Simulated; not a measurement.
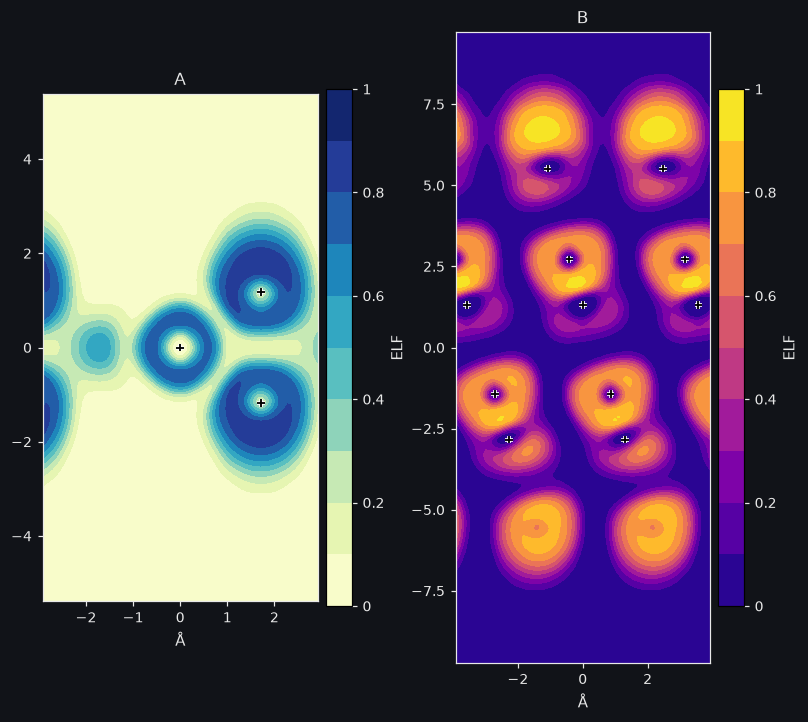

The ELF of 2 systems, each on a plane through atoms (crosses mark nuclei in the plane).

All numbers below come from DFT PBE+D3(BJ), scalar-relativistic, plane waves, PAW.

System 1: BN (slab), the (100) plane of the calculation cell, a cut from vacuum to vacuum. 

```cif
data_structure
_symmetry_space_group_name_H-M 'P 1'
_symmetry_Int_Tables_number 1
_cell_length_a 2.5052
_cell_length_b 3.5671
_cell_length_c 26.0119
_cell_angle_alpha 90.000
_cell_angle_beta 90.000
_cell_angle_gamma 100.133
_cell_volume 228.82
loop_
_atom_site_label
_atom_site_type_symbol
_atom_site_fract_x
_atom_site_fract_y
_atom_site_fract_z
_atom_site_occupancy
N1 N 0.96431 0.85688 0.28978 1
B1 B 0.44986 0.79792 0.31196 1
N2 N 0.41838 0.66565 0.36749 1
B2 B 0.90272 0.60295 0.39280 1
N3 N 0.87173 0.47547 0.44665 1
B3 B 0.35610 0.41289 0.47247 1
N4 N 0.32568 0.28800 0.52627 1
B4 B 0.81056 0.22755 0.55222 1
N5 N 0.78161 0.10887 0.60630 1
B5 B 0.26790 0.05426 0.63237 1
N6 N 0.24267 0.95103 0.68763 1
B6 B 0.73308 0.91363 0.71407 1
```

System 2: TaO₂ (slab), the (110) plane of the calculation cell, a cut from vacuum to vacuum. Computed without spin polarisation.

**Match each panel to its system.**

Panel A is system 2, TaO₂: the plane holds Ta and O. Ta–O (2.08 Å): the ELF peaks at about 0.80 in the valence shell of O, 0.6 Å from its nucleus, and drops to about 0.20 between the two atoms: no localised pair shows between them. Panel B is system 1, BN: the plane holds B and N. B–N (1.47 Å): the ELF peaks at about 0.95 between the atoms.

Wall time of the runs: PBE+D3(BJ) single point (3 atoms), 13 s; PBE+D3(BJ) relaxation (12 atoms), 2 min. They ran on one thread of Intel Xeon Platinum 8559C (Emerald Rapids). Launch command: `dft run input.yaml --threads 1 --pin off --max-ram 2560MiB --backend cpu --events-out ev --progress --plain --runs-dir out`. Each time covers all that its run computed. The hosts were shared with other jobs. The program was a development build.
